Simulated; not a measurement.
System: zincblende GaSb, space group F-43m (No. 216), 2 atoms in the primitive cell; cubic a = 6.118 Å. Run without spin-orbit coupling: r2SCAN, built-in PAW, 8×8×8 k mesh, 500 eV cutoff, Fermi-Dirac smearing of 0.05 eV. Run with it: r2SCAN, built-in PAW, 6×6×6 k mesh, 500 eV cutoff, Fermi-Dirac smearing of 0.05 eV. Neither carries moments.

Without spin-orbit coupling the direct gaps are 0.46 eV at Γ and 1.91 eV at L.

### What does spin-orbit coupling change near the gap?

The threefold valence top at Γ (six states with spin) splits into a fourfold level on top and a twofold one 0.70 eV below it, the split-off level. The vertical gap goes from 0.46 to 0.25 eV at Γ and from 1.91 to 1.72 eV at L. A third of the splitting is 0.23 eV, which accounts for the change at Γ: the fourfold level rises by about that much.

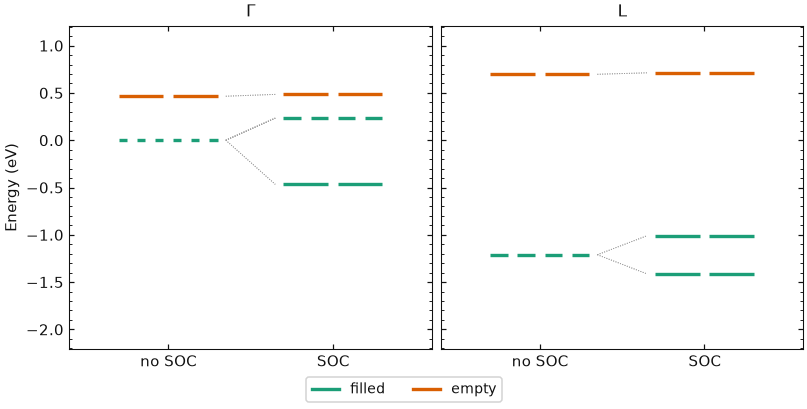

Levels at Γ and L, each bar one state with spin counted. Zero is the valence top without spin-orbit coupling, and the two sets are aligned on the mean of the six top valence states at Γ.

The PAW data sets were made with another functional. LDA, GGA and most meta-GGA functionals understate gaps.

Wall times with 2 atoms in the input: r2SCAN band structure, 11 s on 2 threads of AMD EPYC 7R43 (Zen 3); r2SCAN band structure with spin-orbit coupling, 46 s on 2 threads of Intel Xeon at 2.7 GHz. The times give a sense of scale, and aren't a controlled comparison. The hosts were shared, so the times are rough. The program was a development build.
